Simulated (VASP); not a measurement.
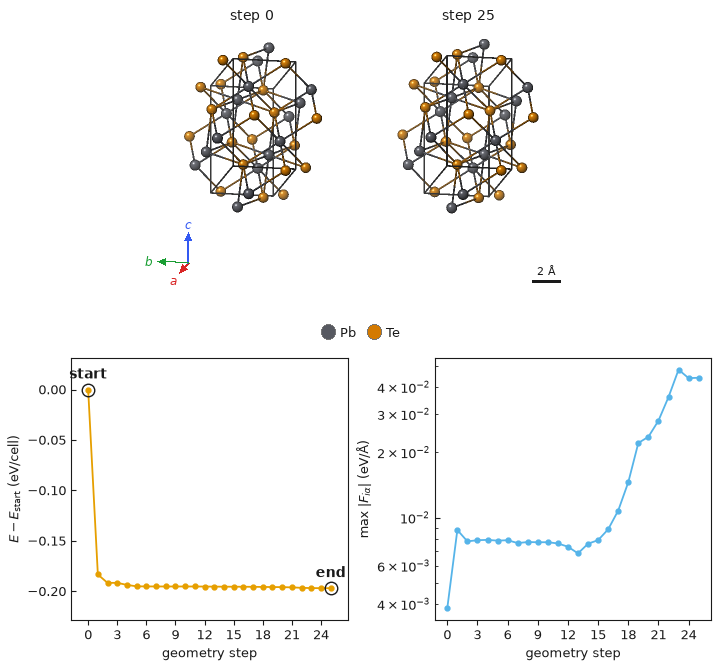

First and last geometry of a relaxation of crystalline TePb (set up in Pnma), with the history of the run. Style: ball-and-stick. Shown: the cell of the calculation, from a free direction.

The run lets cell and atoms move.

Computed with Kohn-Sham DFT of a periodic cell, BLYP, VASP PAW PBE potentials, recommended (VASP 6.6.1).

Input file:
```
SYSTEM = TePb
PREC = Accurate
ENCUT = 600
EDIFF = 1E-7
ISMEAR = -1
SIGMA = 0.05
LREAL = .FALSE.
LASPH = .TRUE.
NELM = 60
ALGO = Normal
ISIF = 3
LWAVE = .FALSE.
LCHARG = .FALSE.
GGA = B5
ALDAX = 1.0
AGGAX = 1.0
AGGAC = 1.0
ALDAC = 0.0
IBRION = 2
NSW = 40
EDIFFG = -0.005
```

Launched with:
```bash
cat potpaw_PBE.64/Pb_d/POTCAR potpaw_PBE.64/Te/POTCAR > POTCAR
mpirun -np 1 vasp_std > vasp.out
```

What do the curves and the structures tell?

The run was cut off at its time limit before it had confirmed the relaxation, so the last structure need not be the relaxed one. Over 25 geometry steps the energy falls by 0.197 eV per cell of the calculation. The largest force component goes from 0.0038 to 0.044 eV/Å. The pressure goes from 2.89 to 0.13 GPa. The largest moves relative to the cell, 0.078 Å, are those of Te atoms. Largest moves by element: Te 0.078 Å, Pb 0.021 Å. The volume changes by +7.9 %, with a 7.972 → 8.106 Å (+1.7 %), b 4.571 → 4.719 Å (+3.2 %), c 7.915 → 8.133 Å (+2.8 %). Among the contacts that change: Pb–Te 3.313 → 3.458 Å, Pb–Te 3.302 → 3.414 Å, Pb–Te 3.312 → 3.358 Å, Pb–Te 3.301 → 3.328 Å. Bond angles that change, for instance: Te–Pb–Te 87.6° → 90.3°, Pb–Te–Pb 87.6° → 90.3°, Te–Pb–Te 179.7° → 177.3°. The space group stays Pnma (No. 62).

| step | E − E(0), meV/atom | largest force component, eV/Å | pressure, GPa | volume, Å³/atom |
| --- | --- | --- | --- | --- |
| 0 | 0.00 | 0.0038 | 2.89 | 36.048 |
| 1 | -22.92 | 0.0088 | -0.51 | 39.543 |
| 2 | -23.96 | 0.0078 | 0.01 | 38.887 |
| 3 | -23.95 | 0.0079 | -0.04 | 38.945 |
| 4 | -24.21 | 0.0079 | -0.04 | 38.969 |
| 5 | -24.39 | 0.0078 | -0.04 | 39.021 |
| 6 | -24.40 | 0.0079 | -0.04 | 39.011 |
| 7 | -24.40 | 0.0076 | 0.02 | 38.930 |
| 8 | -24.40 | 0.0077 | 0.00 | 38.957 |
| 9 | -24.40 | 0.0077 | 0.01 | 38.950 |
| 10 | -24.40 | 0.0077 | 0.01 | 38.952 |
| 11 | -24.41 | 0.0076 | 0.00 | 38.952 |
| 12 | -24.41 | 0.0074 | 0.00 | 38.952 |
| 13 | -24.42 | 0.0069 | 0.00 | 38.952 |
| 14 | -24.43 | 0.0076 | 0.00 | 38.953 |
| 15 | -24.43 | 0.0079 | 0.00 | 38.954 |
| 16 | -24.44 | 0.0088 | 0.00 | 38.956 |
| 17 | -24.45 | 0.0108 | 0.00 | 38.960 |
| 18 | -24.46 | 0.0146 | -0.01 | 38.969 |
| 19 | -24.48 | 0.0221 | -0.01 | 38.987 |
| 20 | -24.49 | 0.0236 | -0.01 | 38.981 |
| 21 | -24.52 | 0.0280 | 0.01 | 38.963 |
| 22 | -24.57 | 0.0360 | 0.06 | 38.926 |
| 23 | -24.60 | 0.0481 | 0.18 | 38.854 |
| 24 | -24.61 | 0.0440 | 0.13 | 38.884 |
| 25 | -24.62 | 0.0442 | 0.13 | 38.884 |

The BLYP cell relaxation behind this (8 atoms in its input) was stopped at its time limit after 77 min of wall time on one MPI rank of Intel Xeon Platinum 8488C (Sapphire Rapids). The host was shared with other jobs.
